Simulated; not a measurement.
## BaTiO$_{3}$: a failed or faulty run and its cure

System: BaTiO$_{3}$ (10 atoms in the cell, total charge +0.5).
Method of run 1: DFT, r2SCAN, plane waves, PAW, no spin polarisation.

The structure derives from an entry of the Crystallography Open Database. Some settings of this run were made unusual or wrong on purpose. Text and figures count atoms from 1; the logs count them from 0 in places.

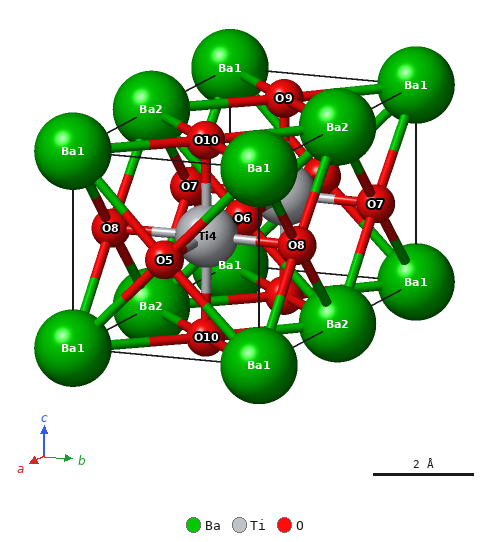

**Figure 1.** The structure (ball-and-stick view of the cell of the calculation, seen slightly off an axis; atoms are numbered from 1 in the order of the input).

Input file, run 1:
```yaml
crystal:
  lattice:
    - [-8.06670129, 0.0, 0.0]
    - [0.0, -2.87212104, 2.88097921]
    - [0.0, 2.87212104, 2.88097921]
  atoms:
    - { symbol: Ba, position: [0.0, 0.0, 0.0] }
    - { symbol: Ba, position: [0.5, 0.0, 0.0] }
    - { symbol: Ti, position: [0.25, 0.5079, 0.5079] }
    - { symbol: Ti, position: [0.75, 0.5079, 0.5079] }
    - { symbol: O, position: [0.0, 0.4921, 0.4921] }
    - { symbol: O, position: [0.5, 0.4921, 0.4921] }
    - { symbol: O, position: [0.25, 0.99371, 0.50251] }
    - { symbol: O, position: [0.75, 0.99371, 0.50251] }
    - { symbol: O, position: [0.25, 0.50251, 0.99371] }
    - { symbol: O, position: [0.75, 0.50251, 0.99371] }
  symmetry: { tolerance: 0.0003 }
kpoints:
  mp_grid: { grid: [3, 5, 5], shift: [0, 0, 0] }
magnetization:
  spin_polarized: false
scf:
  occupations: { method: fermi_dirac }
  max_iter: 100
hamiltonian:
  pseudopotentials: { kind: paw }
  xc: r2scan
basis:
  ecutwfc: 500
output:
  forces: true
  stress: true
  eigenvalues: true
total_charge: 0.5
```

Launched with:
```bash
dft run input.yaml --threads 1 --pin off --max-ram 2560MiB --backend cpu --events-out ev --progress --plain --runs-dir out
```

Hardware: 1 thread of Arm Neoverse V1, 24 GiB of memory available, shared host.

Output, shortened to warnings, some set-up lines, iterations and results (run 1):
```
Basis set: ecut = 500 eV, 3429 PW (Γ), exchange–correlation on 240×120×120 points (64 copies of the dense FFT grid, shifted against one another)
Symmetry: 8 space group operations
k-points: 18 of 75 (time reversal used)
Initial density: superposition of atomic densities (neutral atoms scaled as one to the charged cell's electrons: chi_scale 0, normalization atom), corrected by the library's trained network
[...]
SCF iter   1: F=—  HF=-20371.916776 eV  |F-HF|=—  |Δ(HF+E_count)|=         —  Δρ=1.50e-2  dr2=3.04e-1  dr2_τ=3.68e-1  ethr=1.77e-3  ⟨swp⟩=6.6  Hψ=3775  notcnv=0
SCF iter   2: F=—  HF=-20372.169690 eV  |F-HF|=—  |Δ(HF+E_count)|=   2.53e-1  Δρ=7.11e-3  dr2=5.40e-2  dr2_τ=1.68e-2  ethr=3.82e-4  ⟨swp⟩=2.0  Hψ=1699  notcnv=0  defer=48
SCF iter   3: F=—  HF=-20372.165913 eV  |F-HF|=—  |Δ(HF+E_count)|=   3.78e-3  Δρ=3.31e-3  dr2=1.26e-2  dr2_τ=8.22e-4  ethr=6.79e-5  ⟨swp⟩=2.0  Hψ=1308  notcnv=0  defer=48
SCF iter   4: F=—  HF=-20372.165916 eV  |F-HF|=—  |Δ(HF+E_count)|=   2.96e-6  Δρ=9.48e-4  dr2=9.92e-4  dr2_τ=9.92e-5  ethr=1.58e-5  ⟨swp⟩=2.0  Hψ=1160  notcnv=0  defer=48
SCF iter   5: F=—  HF=-20372.165928 eV  |F-HF|=—  |Δ(HF+E_count)|=   1.16e-5  Δρ=4.52e-4  dr2=2.58e-4  dr2_τ=2.94e-5  ethr=1.25e-6  ⟨swp⟩=2.0  Hψ=1176  notcnv=0  defer=48
SCF iter   6: F=—  HF=-20372.165896 eV  |F-HF|=—  |Δ(HF+E_count)|=   3.14e-5  Δρ=9.81e-5  dr2=8.34e-6  dr2_τ=1.29e-6  ethr=3.25e-7  ⟨swp⟩=2.0  Hψ=1247  notcnv=0  defer=48
SCF iter   7: F=—  HF=-20372.165884 eV  |F-HF|=—  |Δ(HF+E_count)|=   1.17e-5  Δρ=1.75e-5  dr2=3.56e-7  dr2_τ=4.07e-8  ethr=1.05e-8  ⟨swp⟩=2.0  Hψ=1361  notcnv=0  defer=48
SCF iter   8: F=-20372.165885 eV  HF=-20372.165885 eV  |F-HF|=4.70e-8  |Δ(HF+E_count)|=   2.02e-7  Δρ=6.77e-6  dr2=6.99e-8  dr2_τ=4.15e-9  ethr=1.26e-10  ⟨swp⟩=9.8  Hψ=4205  …
SCF 1 converged in 8 iterations: F = -20372.165885 eV  dr2 = 6.99e-8
SCF converged after 8 iterations
Free energy (F): -20372.165885 eV
Harris-Foulkes:  -20372.165885 eV  (|F-HF|=4.70e-8)
Internal energy: -20372.043861 eV  (E = F + TS)
E sigma→0 (E₀):  -20372.104873 eV
Entropy (-TS):   -0.122023 eV (-12.202 meV/atom)
Fermi energy:    9.232097 eV
--- Per-component energies (eV) ---
  E_band       = -403.577145
  E_kinetic    = 1927.887889
  E_local      = -4278.683313  (includes V_loc(G=0)·N_el)
  E_nonlocal   = 396.858216
  E_hartree    = 1655.873014
  E_xc         = -942.472957
  E_vxc        = -1197.233535  (∫ρ·V_xc dr)
  E_paw        = -13566.724438  (= ΣΔE_a)
  E_vpaw       = -637.499983  (= ΣTr[D̂ρ^β])
  E_aug_tail   = 0.005913  (compensation charges beyond the density's cutoff)
  E_vtau       = 73.341389  (kinetic-family band-sum trace: ∫τ·v_τ [+ j·A + Jᵃ·Aᵃ] dr)
  E_ewald      = -5564.230456
  E_core_change = -0.557728  (= ΣΔE_core)
  E_smearing   = -0.122023  (= −TS)
  E_closure    = -0.000000  (closes the sum)
  E_deformation_potential = 10.412035  (in the stress; not in F)
  Σ components = -20372.165885   (vs F -20372.165885, Δ=0.00e0)
--- Forces (eV/Å), atoms counted from 1 ---
  atom   1  Ba     0.00000000    -0.00000000     0.08695480
  atom   2  Ba     0.00000000    -0.00000000     0.08695480
  atom   3  Ti     0.00000000    -0.00000000     0.29327548
  atom   4  Ti     0.00000000    -0.00000000     0.29327548
  atom   5  O      0.00000000    -0.00000000     0.14851547
  atom   6  O      0.00000000    -0.00000000     0.14851547
  atom   7  O      0.00000000     0.11653537    -0.26431793
  atom   8  O      0.00000000     0.11653537    -0.26431793
  atom   9  O      0.00000000    -0.11653537    -0.26431793
  atom  10  O      0.00000000    -0.11653537    -0.26431793
  max |Σ_I F_I| component: 2.20e-4 eV/Å
--- Stress (GPa, compression-positive) ---
       -2.224505       0.000000      -0.000000
        0.000000      -2.757670       0.000000
       -0.000000       0.000000      -3.397569
  P = ⅓ Tr σ = -2.7932 GPa (-27.932 kbar)
```

> What should be changed in this input?

This input holds a deliberate fault: a charge that the system can't hold (`total_charge`). So large a charge makes the cell unphysical, and its energy depends on the uniform background. The program still converged; that alone doesn't make its numbers results for the intended system.

A run of the same system that converges differs from this input as follows (lines with − go, lines with + come):
```diff
-  max_iter: 100
-total_charge: 0.5
```

Output, shortened to warnings, some set-up lines, iterations and results (run 2):
```
Basis set: ecut = 500 eV, 3429 PW (Γ), exchange–correlation on 240×120×120 points (64 copies of the dense FFT grid, shifted against one another)
Symmetry: 8 space group operations
k-points: 18 of 75 (time reversal used)
Initial density: superposition of atomic densities (neutral atoms: chi_scale 0, normalization atom), corrected by the library's trained network
[...]
SCF iter   1: F=—  HF=-20367.299675 eV  |F-HF|=—  |Δ(HF+E_count)|=         —  Δρ=2.20e-2  dr2=8.35e-1  dr2_τ=4.51e-1  ethr=1.77e-3  ⟨swp⟩=6.6  Hψ=3821  notcnv=0
SCF iter   2: F=—  HF=-20367.475385 eV  |F-HF|=—  |Δ(HF+E_count)|=   1.76e-1  Δρ=1.23e-2  dr2=1.34e-1  dr2_τ=4.82e-2  ethr=1.04e-3  ⟨swp⟩=3.2  Hψ=1699  notcnv=0  defer=30
SCF iter   3: F=—  HF=-20367.457532 eV  |F-HF|=—  |Δ(HF+E_count)|=   1.79e-2  Δρ=3.66e-3  dr2=1.26e-2  dr2_τ=8.97e-4  ethr=1.67e-4  ⟨swp⟩=2.0  Hψ=1344  notcnv=0  defer=30
SCF iter   4: F=—  HF=-20367.455704 eV  |F-HF|=—  |Δ(HF+E_count)|=   1.83e-3  Δρ=1.55e-3  dr2=2.39e-3  dr2_τ=3.69e-4  ethr=1.58e-5  ⟨swp⟩=2.0  Hψ=1392  notcnv=0  defer=30
SCF iter   5: F=—  HF=-20367.455378 eV  |F-HF|=—  |Δ(HF+E_count)|=   3.26e-4  Δρ=3.19e-4  dr2=1.08e-4  dr2_τ=8.56e-6  ethr=2.98e-6  ⟨swp⟩=2.4  Hψ=1301  notcnv=0  defer=30
SCF iter   6: F=—  HF=-20367.455385 eV  |F-HF|=—  |Δ(HF+E_count)|=   6.77e-6  Δρ=7.76e-5  dr2=9.48e-6  dr2_τ=6.08e-7  ethr=1.36e-7  ⟨swp⟩=2.5  Hψ=1455  notcnv=0  defer=30
SCF iter   7: F=—  HF=-20367.455378 eV  |F-HF|=—  |Δ(HF+E_count)|=   7.31e-6  Δρ=4.12e-5  dr2=1.91e-6  dr2_τ=2.36e-7  ethr=1.19e-8  ⟨swp⟩=2.0  Hψ=1380  notcnv=0  defer=30
SCF iter   8: F=—  HF=-20367.455377 eV  |F-HF|=—  |Δ(HF+E_count)|=   3.19e-7  Δρ=9.83e-6  dr2=1.36e-7  dr2_τ=1.26e-8  ethr=2.39e-9  ⟨swp⟩=2.0  Hψ=1390  notcnv=0  defer=30
SCF iter   9: F=-20367.455377 eV  HF=-20367.455377 eV  |F-HF|=3.53e-10  |Δ(HF+E_count)|=   1.36e-8  Δρ=9.30e-7  dr2=6.42e-10  dr2_τ=1.26e-10  ethr=1.25e-10  ⟨swp⟩=8.6  …
SCF 1 converged in 9 iterations: F = -20367.455377 eV  dr2 = 6.42e-10
SCF converged after 9 iterations
Free energy (F): -20367.455377 eV
Harris-Foulkes:  -20367.455377 eV  (|F-HF|=3.53e-10)
Internal energy: -20367.455359 eV  (E = F + TS)
E sigma→0 (E₀):  -20367.455368 eV
Entropy (-TS):   -0.000019 eV (-0.002 meV/atom)
Fermi energy:    10.522447 eV
--- Per-component energies (eV) ---
  E_band       = -394.115068
  E_kinetic    = 1937.735808
  E_local      = -4285.165954  (includes V_loc(G=0)·N_el)
  E_nonlocal   = 398.068450
  E_hartree    = 1663.168683
  E_xc         = -948.128950
  E_vxc        = -1205.131664  (∫ρ·V_xc dr)
  E_paw        = -13568.351162  (= ΣΔE_a)
  E_vpaw       = -639.595126  (= ΣTr[D̂ρ^β])
  E_aug_tail   = 0.005951  (compensation charges beyond the density's cutoff)
  E_vtau       = 73.630326  (kinetic-family band-sum trace: ∫τ·v_τ [+ j·A + Jᵃ·Aᵃ] dr)
  E_ewald      = -5564.230456
  E_core_change = -0.557728  (= ΣΔE_core)
  E_smearing   = -0.000019  (= −TS)
  E_closure    = 0.000000  (closes the sum)
  Σ components = -20367.455377   (vs F -20367.455377, Δ=0.00e0)
--- Forces (eV/Å), atoms counted from 1 ---
  atom   1  Ba     0.00000000    -0.00000000     0.08971981
  atom   2  Ba     0.00000000    -0.00000000     0.08971981
  atom   3  Ti     0.00000000    -0.00000000     0.35555977
  atom   4  Ti     0.00000000    -0.00000000     0.35555977
  atom   5  O      0.00000000    -0.00000000     0.13151762
  atom   6  O      0.00000000    -0.00000000     0.13151762
  atom   7  O      0.00000000     0.12737754    -0.28833347
  atom   8  O      0.00000000     0.12737754    -0.28833347
  atom   9  O      0.00000000    -0.12737754    -0.28833347
  atom  10  O      0.00000000    -0.12737754    -0.28833347
  max |Σ_I F_I| component: 2.61e-4 eV/Å
--- Stress (GPa, compression-positive) ---
       -6.625801       0.000000      -0.000000
        0.000000      -7.158732       0.000000
       -0.000000       0.000000      -7.845163
  P = ⅓ Tr σ = -7.2099 GPa (-72.099 kbar)
```

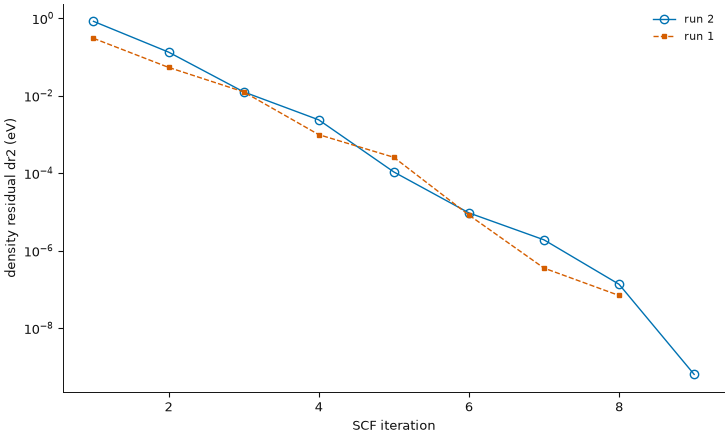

**Figure 2.** Convergence of the two runs: density residual dr2 against the SCF iteration. Run 2 takes 9 iterations in all, and run 1 takes 8.

The two runs side by side:

```csv
quantity,run 1,run 2
outcome,converged,converged
free energy per atom (eV),−2037.2166,−2036.7455
"energy per atom, smearing taken to zero (eV)",−2037.2105,−2036.7455
pressure (GPa),−2.79,−7.21
largest force (eV/Å),0.293,0.356
SCF iterations,8,9
irreducible k-points,18,18
plane waves at Γ,3429,3429
wall time (shared host),32 s,35 s
```

The total energies belong to different systems, so their difference says nothing on which is more stable or more accurate. The pressure goes from −2.79 to −7.21 GPa. The largest force goes from 0.293 to 0.356 eV/Å. A charged cell is computed with a uniform neutralising background, so its energy and pressure depend on the cell and aren't those of a real crystal. The SCF takes 9 iterations against 8.

Notes on run 2: The cell is under a tension of 7.2 GPa at this level, so it is not at its volume of zero pressure.
